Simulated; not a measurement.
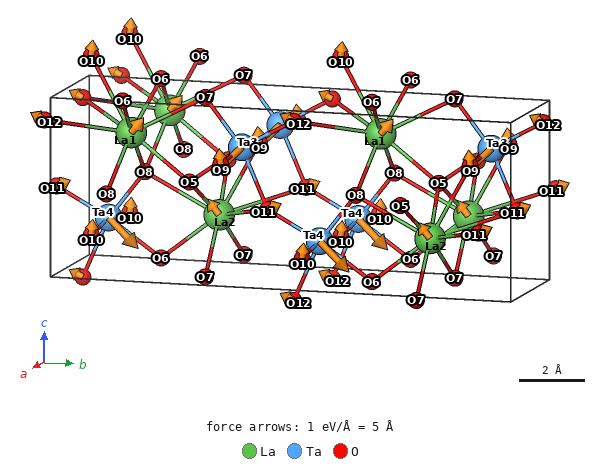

A changed version of crystalline LaTaO$_{4}$ (built on the LaTaO4-type type), with the computed forces as orange arrows. Besides, the cell is strained by +3.0 % along a and none across it (volume +3.0 %). Style: ball-and-stick. Shown: the conventional cell (2 times the calculation's cell), slightly off an axis. Lengths and directions refer to the drawn axes.

All numbers below come from an electronic-structure code, DFT PBE, scalar-relativistic, plane waves, PAW. Settings: plane-wave cutoff 420 eV; k-point mesh 6 × 6 × 4; occupations gaussian; smearing width 0.05 eV; no spin polarisation.

Where do the forces point?

The atoms keep their fractional coordinates. No relaxation follows. Near-neighbour distances before and after: O–Ta 1.996 → 2.055 Å, La–O 2.437 → 2.485 Å, La–O 2.554 → 2.601 Å, La–O 3.034 → 3.073 Å. The space group stays Cmc2_1 (No. 36). The energy rises by 14.8 meV per atom. Pressure: 0.0 GPa before, −5.3 GPa after. The principal stresses (compression positive) are −2.2 GPa along b, −3.1 GPa along c, −10.7 GPa along a. The largest forces, 0.27 eV/Å, act on Ta3 and Ta4; on Ta4 it points along [0 1 −3]. The gap on the k-mesh: 3.48 eV before, 3.29 eV after.

Wall-clock times with 12 atoms in the input: PBE single point, 9.3 s; PBE cell relaxation, 2.6 min. They ran on 4 threads of Arm Neoverse V2. Launch command: `dft run input.yaml --threads 4 --pin off --max-ram 8192MiB --backend cpu --events-out ev --progress --plain --runs-dir out`. This isn't a like-for-like benchmark. The hosts were shared with other jobs. The program was a development build.
